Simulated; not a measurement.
A series of calculations on KAuS

### Relaxation

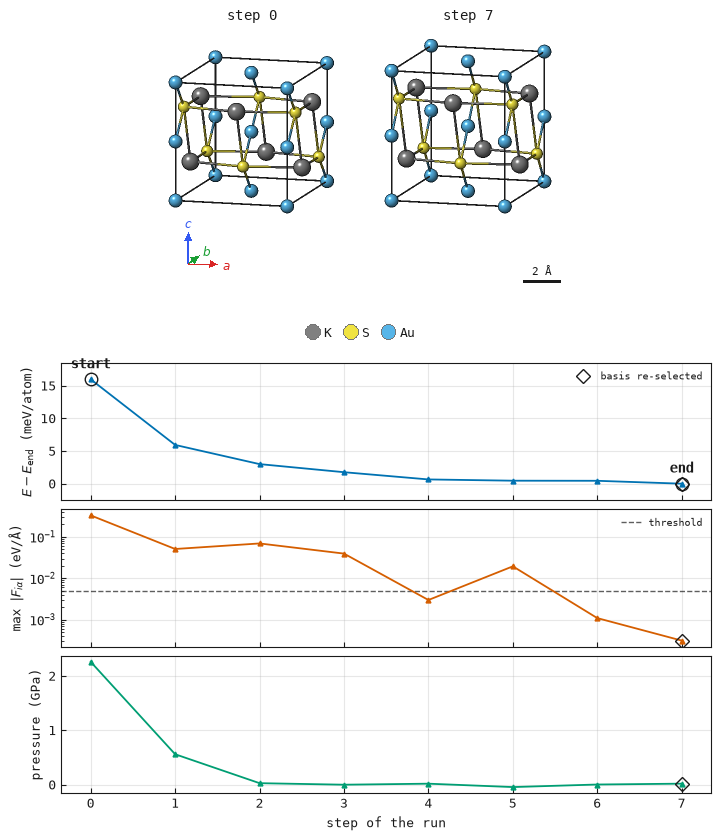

First and last geometry of a relaxation of crystalline KAuS (set up in Cmcm), with the history of the run. The picture is a ball-and-stick view of the conventional cell (2 times the calculation's cell), seen slightly off an axis. Lengths and directions refer to the drawn axes.

These are results of an electronic-structure code, DFT PBE, scalar-relativistic, plane waves, PAW, not measurements.

Input file:
```yaml
crystal:
  lattice:
    - [3.152, -3.925, 0.0]
    - [3.152, 3.925, 0.0]
    - [0.0, 0.0, 6.52]
  atoms:
    - { symbol: K, position: [0.627, 0.373, 0.25] }
    - { symbol: K, position: [0.373, 0.627, 0.75] }
    - { symbol: S, position: [0.208, 0.792, 0.25] }
    - { symbol: S, position: [0.792, 0.208, 0.75] }
    - { symbol: Au, position: [0.0, 0.0, 0.0] }
    - { symbol: Au, position: [0.0, 0.0, 0.5] }
basis:
  ecutwfc: 420
kpoints:
  mp_grid: { grid: [6, 6, 4] }
hamiltonian:
  xc: pbe
scf:
  occupations: { method: gaussian, width: 0.02 }
output:
  forces: true
  stress: true
  eigenvalues: true
  write_density: true
  write_potential: true
  elf: true
  volumetric_format: npy
relax:
  adjacent_minimum: "off"
  f_tol: 0.005
  max_steps: 80
  cell: { stress_tol: 0.05 }
```

Command:
```bash
dft run input.yaml --threads 1 --pin off --max-ram 3072MiB --backend cpu --events-out ev --progress --plain --runs-dir out
```

### Read the history and describe the run.

It converged. The largest moves relative to the cell, 0.14 Å, are those of S3 and S4. S4 goes along −b. Largest moves by element: S 0.14 Å, K 0.04 Å. Au stays in place. Cell: a 6.304 → 6.397 Å (+1.5 %), b 7.850 → 7.789 Å (−0.8 %), c 6.520 → 7.165 Å (+9.9 %). Volume +10.7 %. Among the contacts that change: K1–S4 3.508 → 3.869 Å, K1–Au5 3.351 → 3.448 Å, K1–S3 3.289 → 3.359 Å, K1–S3 (another image) 3.215 → 3.243 Å. Among the angles between lasting bonds that change: Au5–S4–Au6 89.9° → 100.7°, K2–S4–Au5 135.0° → 129.6°, K2–S4–K2 157.2° → 161.0°. The space group stays Cmcm (No. 63). After 6 accepted moves (7 points after the start) the energy has fallen by 16.0 meV per atom. The largest force component goes from 0.33 to 0.00031 eV/Å. The pressure goes from 2.26 to 0.02 GPa. At 1 point the geometry stayed and the basis and grid were re-selected for the new cell (energy shift of 0.4 meV per atom at most each time).

### Relaxation

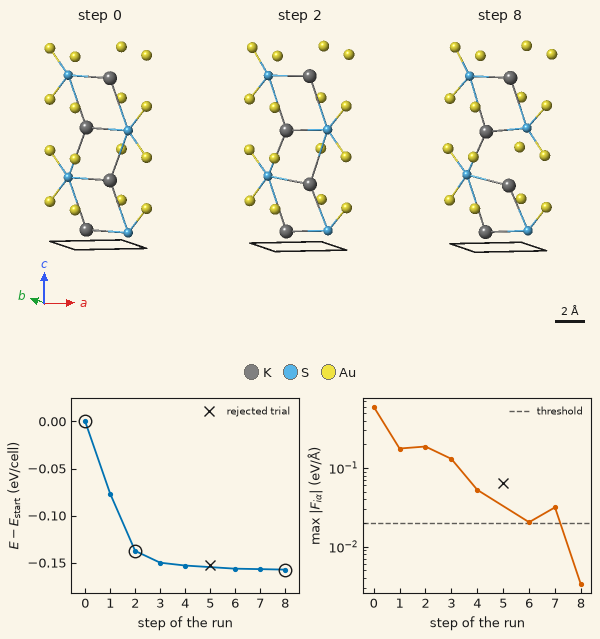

Frames of a relaxation of a slab of composition KAuS (cut from the Cmcm phase), marked on the history of the run. The picture is a ball-and-stick view of the cell of the calculation, outlined in the plane, without the vacuum, seen slightly off an axis.

Case: (0 0 1) slab, atoms relaxed. The slab is the (0 0 1) face of KAuS.

Theory: DFT PBE, scalar-relativistic, plane waves, PAW.

Input file:
```yaml
crystal:
  lattice:
    - [5.0396470339, 0.0, 0.0]
    - [-0.9796047953, 4.9435226986, 0.0]
    - [0.0, 0.0, 27.5388564086]
  atoms:
    - { symbol: K, position: [0.3781835222, 0.6218164778, 0.2723424636] }
    - { symbol: S, position: [0.8094597923, 0.1905402077, 0.2723424636] }
    - { symbol: Au, position: [0.0, 0.0, 0.337387474] }
    - { symbol: K, position: [0.6218164778, 0.3781835222, 0.4024324844] }
    - { symbol: S, position: [0.1905402077, 0.8094597923, 0.4024324844] }
    - { symbol: Au, position: [0.0, 0.0, 0.4674774948] }
    - { symbol: K, position: [0.3781835222, 0.6218164778, 0.5325225052] }
    - { symbol: S, position: [0.8094597923, 0.1905402077, 0.5325225052] }
    - { symbol: Au, position: [0.0, 0.0, 0.5975675156] }
    - { symbol: K, position: [0.6218164778, 0.3781835222, 0.662612526] }
    - { symbol: S, position: [0.1905402077, 0.8094597923, 0.662612526] }
    - { symbol: Au, position: [0.0, 0.0, 0.7276575364] }
basis:
  ecutwfc: 420
kpoints:
  mp_grid: { grid: [6, 6, 1] }
hamiltonian:
  xc: pbe
scf:
  occupations: { method: gaussian, width: 0.05 }
output:
  forces: true
  eigenvalues: true
  write_density: true
  write_potential: true
  elf: true
  volumetric_format: npy
relax:
  adjacent_minimum: "off"
  f_tol: 0.02
  max_steps: 60
efield:
  axis: 3
  dipole_correction: true
  ramp_width: 0.04
```

Run as
```bash
dft run input.yaml --threads 1 --pin off --max-ram 3072MiB --backend cpu --events-out ev --progress --plain --runs-dir out
```

Describe the path.

After 7 accepted moves (8 points after the start) the energy has fallen by 0.157 eV per cell of the calculation. Largest force component: 0.6 eV/Å at the start, 0.0033 eV/Å at the end. The line search rejected the trial step at point 5 of the run, counted from 0. Au12 moves most relative to the layer's centre: 0.44 Å at 76° to the normal (+c side). Largest moves by element: Au 0.44 Å, K 0.38 Å, S 0.21 Å. The lattice vectors keep their values. Among the contacts that change: K4–S8 3.869 → 4.376 Å, S2–K4 3.869 → 3.434 Å, S5–K7 3.869 → 3.482 Å, K1–S5 3.869 → 4.202 Å. Bond angles that change, for instance: Au3–S5–K4 129.6° → 117.5°, K7–S8–Au9 129.6° → 141.6°, K4–S5–Au6 129.6° → 140.3°. From step 0 to 2: K4 moves most (0.27 Å), energy −0.137 eV per cell of the calculation. From step 2 to 8: Au12 moves most (0.24 Å), energy −19.9 meV per cell of the calculation.

```tsv
step	E − E(0), meV/atom	largest force component, eV/Å	note
0	0.00	0.6017	
1	-6.38	0.1768	
2	-11.45	0.1875	
3	-12.49	0.1306	
4	-12.74	0.0528	
5	-12.69	0.0652	rejected
6	-13.02	0.0205	
7	-13.06	0.0317	
8	-13.10	0.0033
```

### A change

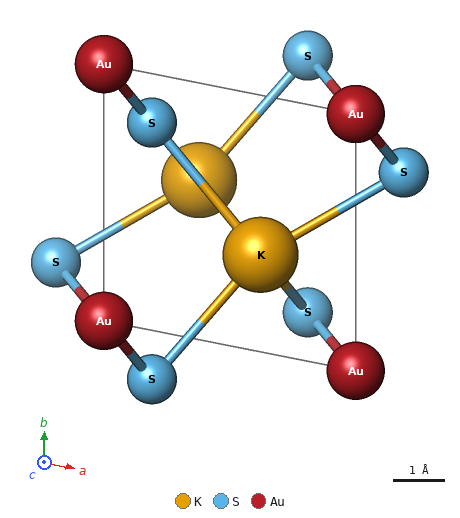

The starting point is a (0 0 1) slab of KAuS as cut from the relaxed bulk. Style: ball-and-stick. Shown: the cell of the calculation, outlined in the plane, without the vacuum, along the c axis.

Theory: DFT PBE, scalar-relativistic, plane waves, PAW. (plane-wave cutoff 420 eV; occupations gaussian; no spin polarisation) The k-mesh is chosen for each cell (6×6×4, 6×6×1). Smearing widths differ between the runs.

The variant: The atoms of the slab are relaxed at the bulk's in-plane cell.

Q: What does the calculation give for the changed structure?

A: The surface energy (mean of the two faces) falls from 0.86 to 0.81 J/m². The top spacing, between the Au and KS planes, goes from 1.79 to 1.91 Å (+6.5 %), the bottom one (KS to Au) from 1.79 to 1.90 Å (+5.9 %). The lattice vectors keep their values. The atom that moves furthest relative to the layer's centre is an Au atom (0.44 Å at 76° to the normal (+c side)). Largest moves by element: Au 0.44 Å, K 0.38 Å, S 0.21 Å. Some distances before and after: K–S 3.869 → 3.434 to 4.376 Å, K–S 3.359 → 3.281 to 3.429 Å, Au–S 2.326 → 2.276 to 2.337 Å, K–S 3.243 → 3.249 to 3.292 Å.

The changed structure in the same view:

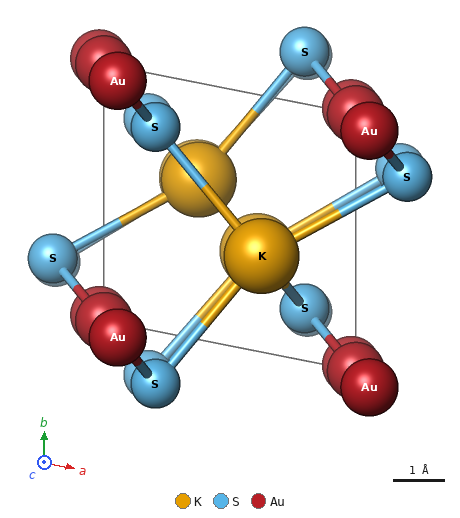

Wall time of the runs, where recorded: PBE single point (2 runs, 6 to 12 atoms), 36 to 65 s each; PBE relaxation (12 atoms), 8.3 min. They ran on one thread (processor not recorded). This isn't a like-for-like benchmark. The program was a development build.
